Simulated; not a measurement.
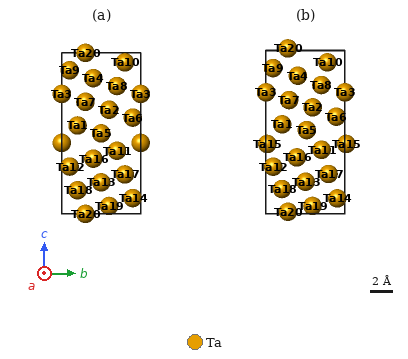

The structure of an interface cell of composition Ta before (left) and after (right) a relaxation, at one scale.

Style: spheres-only. Shown: the cell of the calculation (origin shifted), along the a axis.

Case: symmetric tilt boundary Sigma 5 (2 1 0), mirror between planes, shift [0, 0.5].

Theory: DFT PBEsol, scalar-relativistic, plane waves, PAW. Set-up: plane-wave cutoff 420 eV; k-point mesh 10 × 6 × 3; occupations gaussian; smearing width 0.1 eV; no spin polarisation; cell relaxed at fixed a, b, alpha, beta, gamma; force threshold 0.02 eV/Å; at most 60 steps.

### Describe what moved and what it gained.

The largest moves relative to the cell, 0.24 Å, are those of Ta5, Ta10, Ta15 and Ta20. Ta5 goes along [0 3 2]. Cell: a unchanged at 3.281 Å, b unchanged at 7.335 Å, c 14.971 → 15.187 Å (+1.4 %). Volume +1.4 %. Near-neighbour distances that change, for instance: Ta14–Ta20 3.281 → 3.015 Å, Ta10–Ta14 2.462 → 2.701 Å, Ta12–Ta15 2.841 → 2.730 Å, Ta10–Ta19 2.731 → 2.819 Å. After 5 accepted moves (8 points after the start) the energy has fallen by 1.432 eV per cell of the calculation. Largest force component: 2.7 eV/Å at the start, 0.0024 eV/Å at the end. Pressure: 2.71 GPa at the start and −0.96 GPa at the end. The line search rejected the trial step at point 3 of the run, counted from 0. At 2 points the geometry stayed and the basis and grid were re-selected for the new cell (energy shift of 1.9 meV per cell of the calculation at most each time).

Timing: the PBEsol cell relaxation behind this (20 atoms in its input) took 7 min of wall time on 4 threads of Intel Xeon Platinum 8259CL (Skylake/Cascade Lake), with a peak memory of 2.7 GiB. Command: `dft run input.yaml --threads 4 --pin off --max-ram 11264MiB --backend cpu --events-out ev --progress --plain --runs-dir out`. The host was shared, and the program was a development build.
